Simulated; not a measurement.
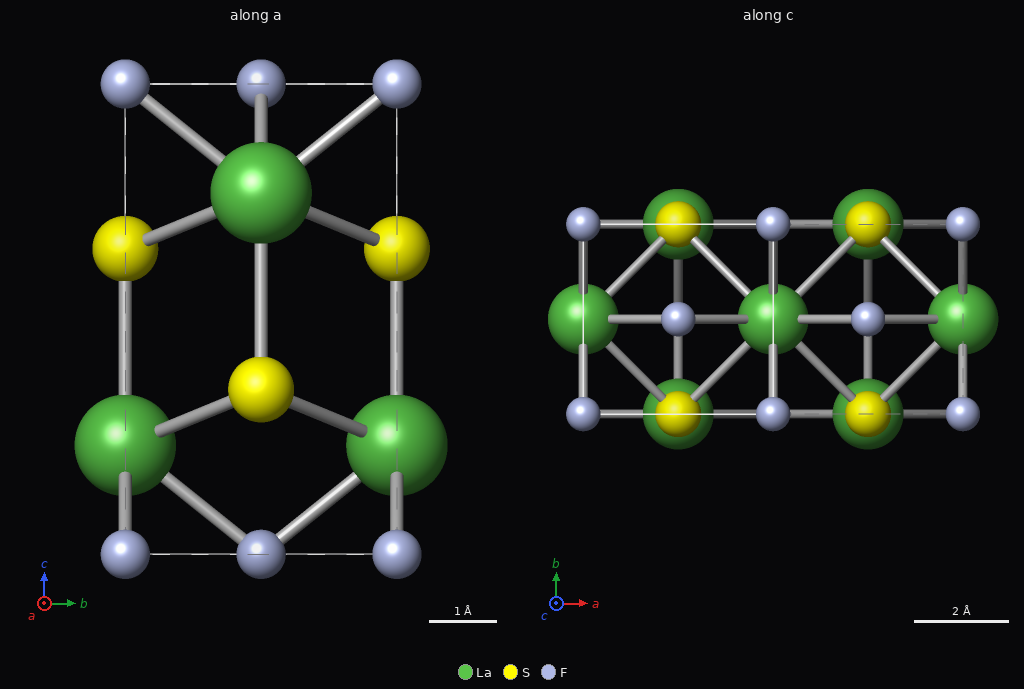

View along the a axis and along the c axis, drawn as a ball-and-stick model. The structure is repeated 2×1×1 times; solid lines mark one conventional unit cell.

LaSF, space group P4/nmm (No. 129), a = 4.06 Å, b = 4.06 Å, c = 7.02 Å, α = 90.00°, β = 90.00°, γ = 90.00°.

The numbers come from DFT PBE, scalar-relativistic, plane waves, PAW, using a cutoff energy of 420 eV, a 4×4×4 k-point grid, no spin polarisation.

**What is the band gap, if any?**

A semiconductor at this level, with a gap of 1.49 eV on the k-mesh (the true edges may lie between mesh points, so the gap can be somewhat smaller).

**How large is ε∞?**

ε∞ averages 5.6.

The structure was taken from a structure as deposited in the Crystallography Open Database. Earlier steps of the study may have refined or changed the cell and positions. It was run through an electronic-structure code as a DFT input.

Run time: the PBE phonon run behind this took 22 s (wall time) on 8 threads of Arm Neoverse V2, with a peak memory of 0.94 GiB. The host was shared with other jobs. The program was a development build.
